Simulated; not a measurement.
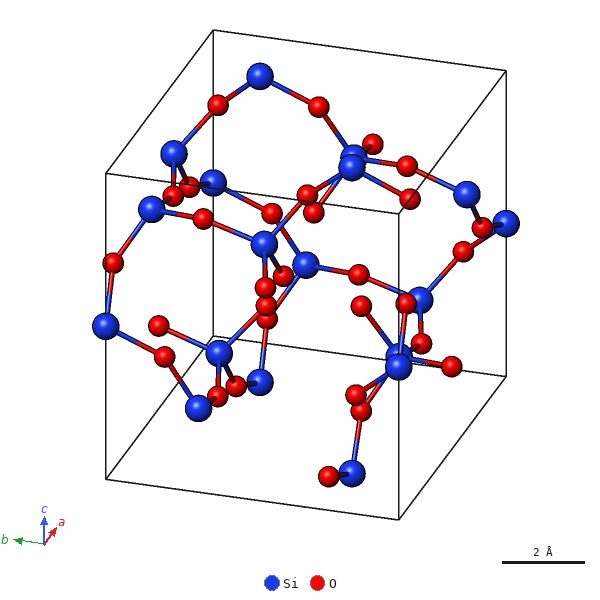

We look at a ball-and-stick model of the crystal from a general direction. Thin lines show the supercell, with boundary atoms drawn in all their periodic places. The host is SiO2, in a cell of 36 sites, and the cell is neutral.

Name the defect and give its surroundings.

A silicon vacancy. Around the empty site lie four O at about 1.6 Å.

Theory: DFT PBE, scalar-relativistic, plane waves, PAW. Numerical settings: wavefunction cutoff 420 eV, a 2×2×2 mesh of k-points, Gaussian smearing of 0.01 eV, collinear spins.

Does the defective cell carry a moment?

Yes, a net moment of 4.0 μB per cell in this solution.

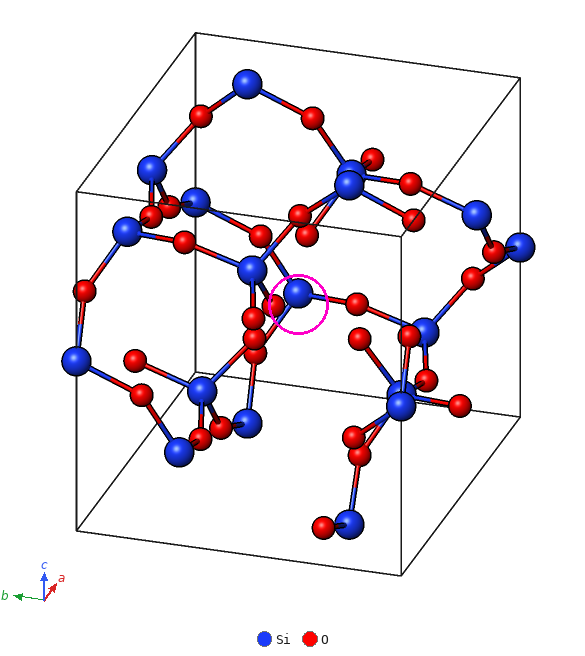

The same cell with a ring at the defect's site.

The atoms were relaxed in the host's cell with DFT PBE, scalar-relativistic, plane waves, PAW.

Time and hardware: the PBE relaxation behind this (35 atoms in its input) took 3.4 min on 4 threads of Intel Xeon at 2.5 GHz (Skylake/Cascade Lake), with a peak memory of 1.5 GiB. The machine was shared, so the time is rough. The program was a development build.
